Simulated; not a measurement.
Al$_{25}$Ga (cell with a defect)

Input file:

```
crystal:
  lattice:
    - [6.0624313821, 0.0, -6.0624313821]
    - [0.0, 6.0624313821, -6.0624313821]
    - [6.0624313821, 6.0624313821, 0.0]
  atoms:
    - { symbol: Ga, position: [0.6666666667, 0.3333333333, 0.3333333333] }
    - { symbol: Al, position: [0.6666666667, 0.6666666667, 0.3333333333] }
    - { symbol: Al, position: [0.6666666667, 0.6666666667, 0.6666666667] }
    - { symbol: Al, position: [0.6666666667, 0.3333333333, 1.0] }
    - { symbol: Al, position: [0.6666666667, 0.3333333333, 0.6666666667] }
    - { symbol: Al, position: [0.6666666667, 0.0, 0.0] }
    - { symbol: Al, position: [0.6666666667, 0.0, 0.3333333333] }
    - { symbol: Al, position: [0.6666666667, 0.0, 0.6666666667] }
    - { symbol: Al, position: [0.3333333333, 0.6666666667, 1.0] }
    - { symbol: Al, position: [0.3333333333, 0.6666666667, 0.3333333333] }
    - { symbol: Al, position: [0.3333333333, 0.6666666667, 0.6666666667] }
    - { symbol: Al, position: [0.3333333333, 0.3333333333, 0.0] }
    - { symbol: Al, position: [0.3333333333, 0.3333333333, 0.3333333333] }
    - { symbol: Al, position: [0.3333333333, 0.3333333333, 0.6666666667] }
    - { symbol: Al, position: [0.3333333333, 0.0, 0.0] }
    - { symbol: Al, position: [0.3333333333, 0.0, 0.3333333333] }
    - { symbol: Al, position: [0.3333333333, 0.0, 0.6666666667] }
    - { symbol: Al, position: [0.0, 0.6666666667, 0.0] }
    - { symbol: Al, position: [0.0, 0.6666666667, 0.3333333333] }
    - { symbol: Al, position: [0.0, 0.6666666667, 0.6666666667] }
    - { symbol: Al, position: [0.0, 0.3333333333, 0.0] }
    - { symbol: Al, position: [0.0, 0.3333333333, 0.3333333333] }
    - { symbol: Al, position: [0.0, 0.3333333333, 0.6666666667] }
    - { symbol: Al, position: [0.0, 0.0, 0.0] }
    - { symbol: Al, position: [0.0, 0.0, 0.3333333333] }
    - { symbol: Al, position: [0.0, 0.0, 0.6666666667] }
basis:
  ecutwfc: 420
  xc_grid: 2
kpoints:
  mp_grid: { grid: [3, 3, 3], shift: [0.0, 0.0, 0.0] }
hamiltonian:
  xc: pbe
scf:
  occupations: { method: gaussian, width: 0.1 }
output:
  forces: true
  stress: false
  eigenvalues: true
  write_density: true
  write_potential: true
  elf: true
  volumetric_format: npy
relax:
  adjacent_minimum: "off"
  f_tol: 0.02
  max_steps: 60
```

Run with:

```sh
dft run input.yaml --threads 4 --pin off --max-ram 10240MiB --backend cpu --events-out ev --progress --plain --runs-dir out
```

The fields are those of the run's last geometry, not of the input's.

Theory: DFT PBE, scalar-relativistic, plane waves, PAW.

In a PAW calculation such maps are meaningful between the atoms, not at the nuclei.

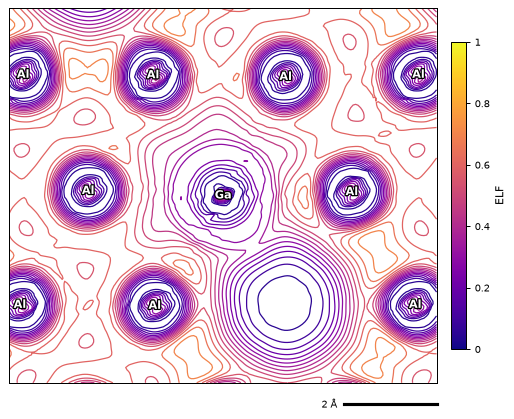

Figure 1. Electron localisation function on the (100) plane of the calculation cell.

Question: What do the fields say about this system?

Answer:
- The section cuts through Ga and Al sites.
- Al–Ga (2.81 Å): the ELF is about 0.55 at the midpoint.
- Al–Al (2.81 Å): the ELF peaks at about 0.70 between the atoms.
- Al–Al (2.88 Å): the ELF peaks at about 0.65 between the atoms.
- Al–Al (2.93 Å): the ELF peaks at about 0.65 between the atoms.
- Al–Ga (3.02 Å): the ELF is about 0.45 at the midpoint.

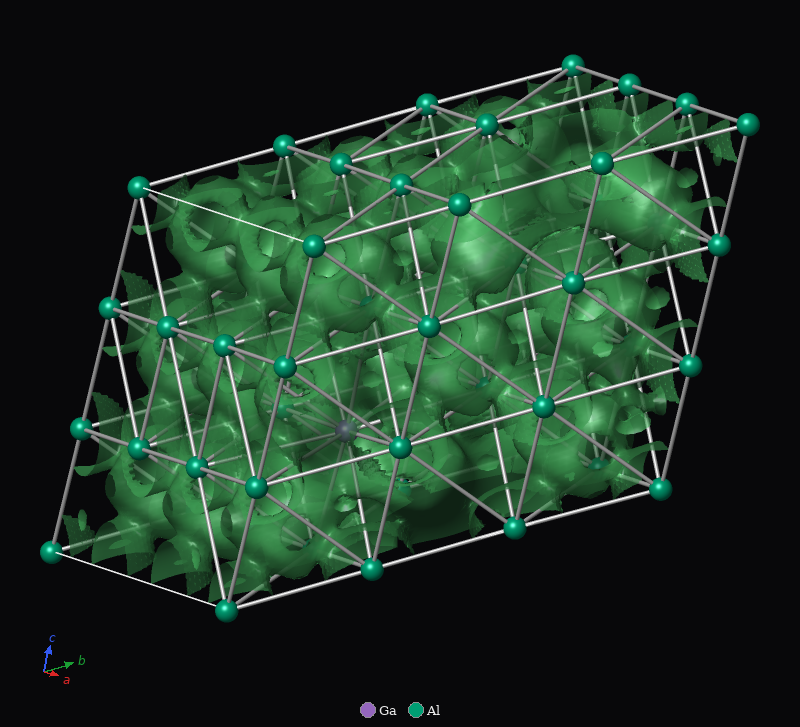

Figure 2. Isosurface of the ELF at 0.55 (green), seen slightly off an axis. Core shells and regions of very low density are left out. Sticks mark near contacts.

Question: What do the ELF domains correspond to?

Answer: The ELF exceeds this value in one network that runs through the whole crystal, counted in one cell of 26 atoms. Any copies at cell faces, edges or corners count once.

Question: Does the calculation give a band gap?

Answer: It has no gap at the Fermi level at this level of theory.

Time and hardware: a run of the PBE relaxation behind this (26 atoms in its input) took 30 s of wall time on 4 threads of AMD EPYC 7R43 (Zen 3), with a peak memory of 1.1 GiB. The host was shared, and the program was a development build.
